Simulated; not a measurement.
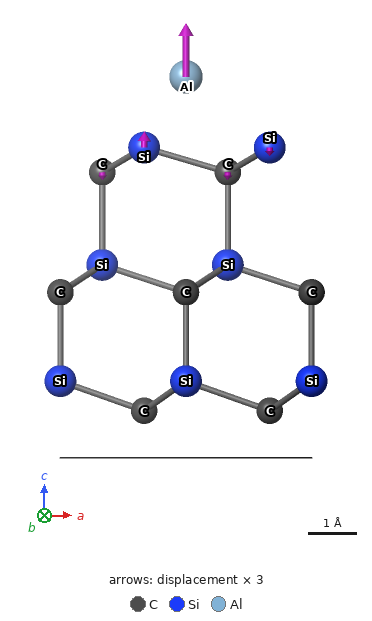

This is a constrained relaxation of a slab of composition AlSi$_{12}$C$_{12}$ (cut from the F-43m phase). The starting structure is drawn; purple arrows show the displacements, magnified 3 times.

A ball-and-stick model of the cell of the calculation, outlined in the plane, without the vacuum (origin shifted), seen along the b axis.

Case: Al put at a hollow Si-C site. The slab is the (1 1 1) face of SiC with Al on it. 12 atoms are held fixed.

Computed with DFT PBE+D3(BJ), scalar-relativistic, plane waves, PAW.

The input:
```yaml
crystal:
  lattice:
    - [6.1499993419, 0.0, 0.0]
    - [-3.074999671, 5.3260556634, 0.0]
    - [0.0, 0.0, 24.6491351148]
  atoms:
    - { symbol: C, position: [0.5, 0.0, 0.3448396855] }
    - { symbol: C, position: [0.5, 0.5, 0.3448396855] }
    - { symbol: C, position: [0.0, 0.0, 0.3448396855] }
    - { symbol: C, position: [0.0, 0.5, 0.3448396855] }
    - { symbol: Si, position: [0.1666666667, 0.8333333333, 0.3703043387] }
    - { symbol: Si, position: [0.1666666667, 0.3333333333, 0.3703043387] }
    - { symbol: Si, position: [0.6666666667, 0.8333333333, 0.3703043387] }
    - { symbol: Si, position: [0.6666666667, 0.3333333333, 0.3703043387] }
    - { symbol: C, position: [0.6666666667, 0.8333333333, 0.4466982986] }
    - { symbol: C, position: [0.6666666667, 0.3333333333, 0.4466982986] }
    - { symbol: C, position: [0.1666666667, 0.8333333333, 0.4466982986] }
    - { symbol: C, position: [0.1666666667, 0.3333333333, 0.4466982986] }
    - { symbol: Si, position: [0.3333333333, 0.6666666667, 0.4703084984] }
    - { symbol: Si, position: [0.3333333333, 0.1666666667, 0.4703084984] }
    - { symbol: Si, position: [0.8333333333, 0.6666666667, 0.4703084984] }
    - { symbol: Si, position: [0.8333333333, 0.1666666667, 0.4703084984] }
    - { symbol: C, position: [0.8333333333, 0.6666666667, 0.5499976657] }
    - { symbol: C, position: [0.8333333333, 0.1666666667, 0.5499976657] }
    - { symbol: C, position: [0.3333333333, 0.6666666667, 0.5499976657] }
    - { symbol: C, position: [0.3333333333, 0.1666666667, 0.5499976657] }
    - { symbol: Si, position: [0.5, 0.5, 0.5712359759] }
    - { symbol: Si, position: [0.5, 0.0, 0.5712359759] }
    - { symbol: Si, position: [0.0, 0.5, 0.5712359759] }
    - { symbol: Si, position: [0.0, 0.0, 0.5712359759] }
    - { symbol: Al, position: [0.6666666667, 0.8333333333, 0.632090038], spin: 1.0 }
basis:
  ecutwfc: 420
kpoints:
  mp_grid: { grid: [6, 6, 1] }
hamiltonian:
  xc: pbe
  dispersion: d3bj
scf:
  occupations: { method: gaussian, width: 0.05 }
output:
  forces: true
  eigenvalues: true
  populations: true
  write_density: true
  write_potential: true
  elf: true
  volumetric_format: npy
magnetization:
  spin_polarized: true
relax:
  adjacent_minimum: "off"
  f_tol: 0.03
  max_steps: 70
  constraints: [{ sites: [0, 1, 2, 3, 4, 5, 6, 7, 8, 9, 10, 11] }]
efield:
  axis: 3
  dipole_correction: true
  ramp_width: 0.04
```

Launched with:
```bash
dft run input.yaml --threads 4 --pin off --max-ram 10240MiB --backend cpu --events-out ev --progress --plain --runs-dir out
```

Atoms of which element are displaced furthest, and by how much?

Aluminium: up to 0.38 Å, against 0.12 Å for silicon.

What did the optimiser do to the structure, and how much energy did it gain?

The energy falls by 0.955 eV per cell of the calculation in 3 accepted moves (4 points after the start). Largest force component left free by the constraints: 3.3 eV/Å at the start, 0.019 eV/Å at the end. 1 step only repeated the SCF at the same geometry. Al25 moves most: 0.38 Å along the normal (+c). Largest moves by element: Al 0.38 Å, Si 0.12 Å, C 0.06 Å. The cell doesn't change. Near-neighbour distances that change, for instance: Si13–C19 1.964 → 1.887 Å, C17–Si21 1.851 → 1.903 Å, C20–Si21 1.851 → 1.878 Å, Si14–C20 1.964 → 1.943 Å. Among the angles between lasting bonds that change: Si15–C17–Si21 106.4° → 111.5°, Si21–C17–Si24 112.3° → 107.3°, C17–Si21–C19 112.3° → 107.6°. The run took 2.8 min on 4 threads of Arm Neoverse V1, with other jobs on the host, peak memory 2 GiB.

Limits of the set-up: the periodic images lie only 6.1 Å apart, so the values are limited by the cell's size.
